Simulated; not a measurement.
```
Mn Ga
1.0
     8.38118    0.00000    0.00000
     0.00000    8.38118    0.00000
     0.00000    0.00000    2.56877
Mn Ga
4 10
Direct
  0.67848 0.17848 0.50000
  0.82152 0.67848 0.50000
  0.32152 0.82152 0.50000
  0.17848 0.32152 0.50000
  0.50000 0.00000 0.00000
  0.00000 0.50000 0.00000
  0.20411 0.06277 0.00000
  0.93723 0.20411 0.00000
  0.79589 0.93723 0.00000
  0.06277 0.79589 0.00000
  0.70411 0.43723 0.00000
  0.43723 0.29589 0.00000
  0.29589 0.56277 0.00000
  0.56277 0.70411 0.00000
```

Space group P4/mbm; changed on purpose from its base cell (volume × 0.91, shape and atoms relaxed); computed pressure about 14 GPa in this cell; spin-polarised.

These are results of DFT PBEsol, scalar-relativistic, plane waves, PAW, not measurements.

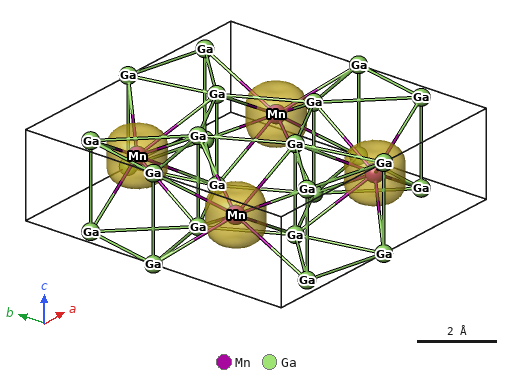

Mn$_{2}$Ga$_{5}$. Isosurface of the magnetisation density (up minus down) at +0.15 e/Å³ (yellow), seen at an oblique angle. Sticks mark near contacts.

Core electrons are frozen (PAW), and the valence fields are smoothed inside the atomic spheres.

### Where is the spin, and how is it ordered?

The spin density sits on Mn: +1.8 μB (×4) in one cell of 14 atoms: parallel moments (a ferromagnetic arrangement) in this solution. The cell of the calculation (14 atoms) carries 7.0 μB of net spin moment.

Time and hardware: the PBEsol fixed-volume relaxation behind this (14 atoms in its input) took 95 s of wall time on 4 threads of AMD EPYC 9R45 (Zen 5), with a peak memory of 2 GiB. Launch command: `dft run input.yaml --threads 4 --pin off --max-ram 10240MiB --backend cpu --events-out ev --progress --plain --runs-dir out`. The host was shared with other jobs. The program was a development build.
